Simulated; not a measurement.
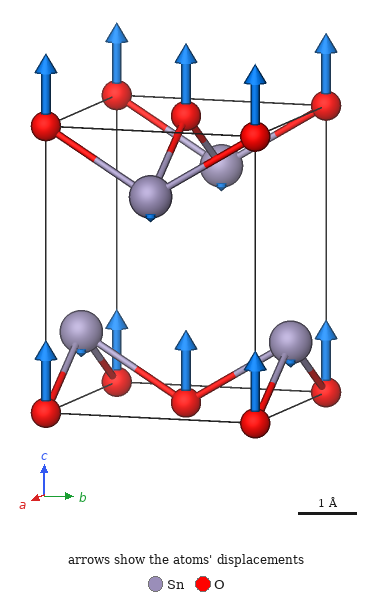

One vibrational mode of solid SnO at the zone centre. The blue arrows are the displacements of the atoms (eigenvector over the root of the mass), of arbitrary overall length and sign. A ball-and-stick model of the cell of the calculation, seen slightly off an axis.

Computed with DFT PBE, scalar-relativistic, plane waves, PAW. Settings: plane-wave cutoff 420 eV; k-point mesh 10 × 10 × 8; occupations fixed; no spin polarisation.

Frequencies are those without the non-analytic (LO–TO) term.

Describe the mode and give its frequency.

This is the A₂u mode at 370 cm⁻¹, optical level 5 of 6, counted from below, infrared-active by symmetry. The O sublattice moves against the Sn sublattice, along c; the kinetic energy is shared as O 88 %, Sn 12 %. Its infrared intensity is 24 (D/Å)²/amu.

Limits of the set-up: without a dispersion correction the spacing of layers or molecules that only dispersion holds together is unreliable.

Cost: the PBE phonon run behind this took 23 min (wall time) on one thread of AMD EPYC 7R43 (Zen 3), with a peak memory of 2.1 GiB. The host was shared, so the time is rough. The program was a development build.
